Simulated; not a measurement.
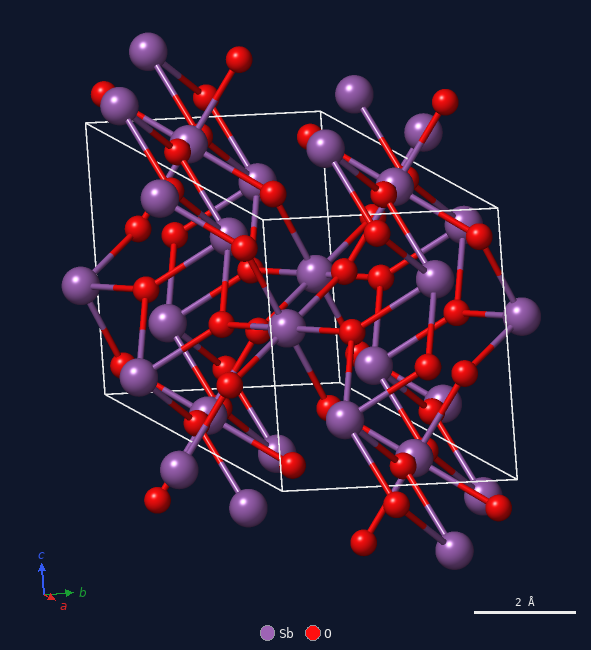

The figure gives a ball-and-stick picture of the atoms, viewed slightly off an axis. The conventional unit cell is drawn as a box. Outside the box, the atoms bonded to those within are drawn.

SbO2, space group C2/c (No. 15), a = 12.125 Å, b = 4.864 Å, c = 5.405 Å, α = 90.00°, β = 104.22°, γ = 90.00°. The cell started as a structure listed in the Materials Project. Earlier steps of the study may have refined or changed the cell and positions. The program was used for an electronic-structure calculation on it.

This one geometry was computed with an electronic-structure code (DFT, plane waves, PAW) at five levels of theory: PBE with spin-orbit coupling, HSE06, PBE0, PBE and r2SCAN. It was relaxed beforehand with r2SCAN.

Q: Which level gives the highest pressure at this volume, and what does that say about its equilibrium volume?

A: Highest: PBE with spin-orbit coupling (7.2 GPa) and PBE (7.2 GPa), which points to the largest equilibrium volume. Lowest, with the smallest volume: HSE06 (-1.5 GPa) and PBE0 (-1.6 GPa). Levels within 0.5 GPa of each other can't be told apart.

Q: How does the band gap change with the level of theory?

A: PBE with spin-orbit coupling: a gap of 2.36 eV, indirect; PBE: a gap of 2.38 eV, indirect; r2SCAN: a gap of 2.82 eV, indirect; HSE06: a gap of 3.51 eV, indirect; PBE0: a gap of 4.23 eV, indirect.

Q: Collect the results in a table.

A:
| level | cutoff (eV) | k-mesh of the run's cell | gap (eV) | pressure (GPa) |
| --- | --- | --- | --- | --- |
| PBE with spin-orbit coupling | 420 | 6×6×6 | 2.36 | 7.2 |
| HSE06 | 420 | 4×4×4 | 3.51 | -1.5 |
| PBE0 | 420 | 4×4×4 | 4.23 | -1.6 |
| PBE | 420 | 6×6×6 | 2.38 | 7.2 |
| r2SCAN | 500 | 6×6×6 | 2.82 | 0.0 |

Gaps are taken on the k-mesh or band path of each run.

Cost: 5 timed runs behind this (inputs of 12 atoms) took 20 s to 2.2 min of wall time each (median 40 s), on one NVIDIA H100 GPU, with 2 threads of AMD EPYC 7R13 (Zen 3). For example: PBE band structure, 20 s; r2SCAN single point, 25 s; HSE06 single point, 2.1 min; PBE0 single point, 2.2 min. The times give a sense of scale, and aren't a controlled comparison. The hosts were shared with other jobs. The program was a development build.
